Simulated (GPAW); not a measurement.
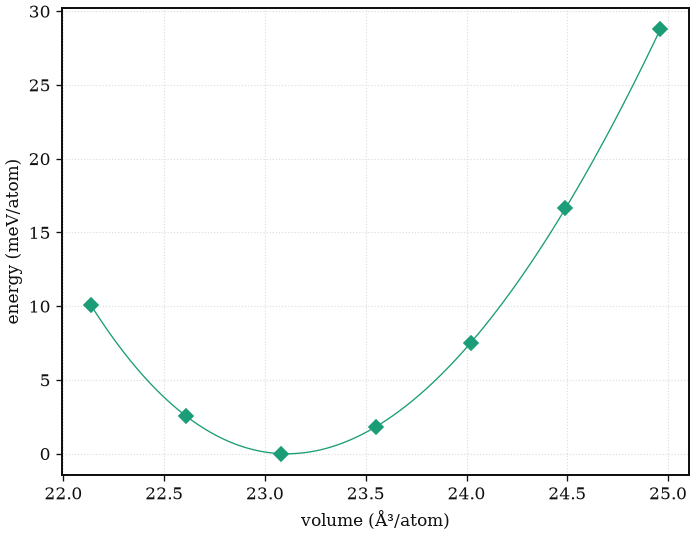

The figure shows the energy against volume for HgS, space group P3_221 (No. 154).

Structure:
```yaml
crystal:
  lattice:
    - [4.14500, 0.00000, 0.00000]
    - [-2.07250, 3.58968, 0.00000]
    - [0.00000, 0.00000, 9.49600]
  atoms:
    - { symbol: Hg, position: [0.28020, 0.28020, 0.00000] }
    - { symbol: Hg, position: [0.00000, 0.71980, 0.33333] }
    - { symbol: Hg, position: [0.71980, 0.00000, 0.66667] }
    - { symbol: S, position: [0.51110, 0.51110, 0.50000] }
    - { symbol: S, position: [0.00000, 0.48890, 0.83333] }
    - { symbol: S, position: [0.48890, 0.00000, 0.16667] }
```

Computed with GPAW 26.7.0: PAW DFT in plane waves, on a grid or in atomic orbitals, no spin polarisation; energies at scaled volumes of the given cell, shape and fractions fixed, counted from the fit's minimum, third-order Birch-Murnaghan fit. Level: LDA.

k mesh 5×5×2; occupations Fermi–Dirac; smearing width 0.05 eV; potentials GPAW PAW data sets (gpaw data 1.2.1); wave cutoff 600 eV; program settings basis pw.

From this curve and the settings, what does the calculation give for the pressure at the same points?

The pressure falls from 3.38 GPa at volume 22.14 Å³/atom to −4.69 GPa at 24.96 Å³/atom, and changes sign near 23.08 Å³/atom.

| volume (Å³/atom) | pressure (GPa) |
| --- | --- |
| 22.14 | 3.38 |
| 22.61 | 1.60 |
| 23.08 | 0.02 |
| 23.55 | −1.38 |
| 24.02 | −2.62 |
| 24.49 | −3.72 |
| 24.96 | −4.69 |

Note: spin-orbit coupling left out, heavy elements; shape and atomic fractions are frozen while scaling, which makes layered, chain and framework solids too stiff.

Time and hardware: the LDA equation of state behind this (6 atoms in its input) needed 8.8 min of wall time on one thread of Arm Neoverse V2. The host was shared with other jobs, which can slow a run.
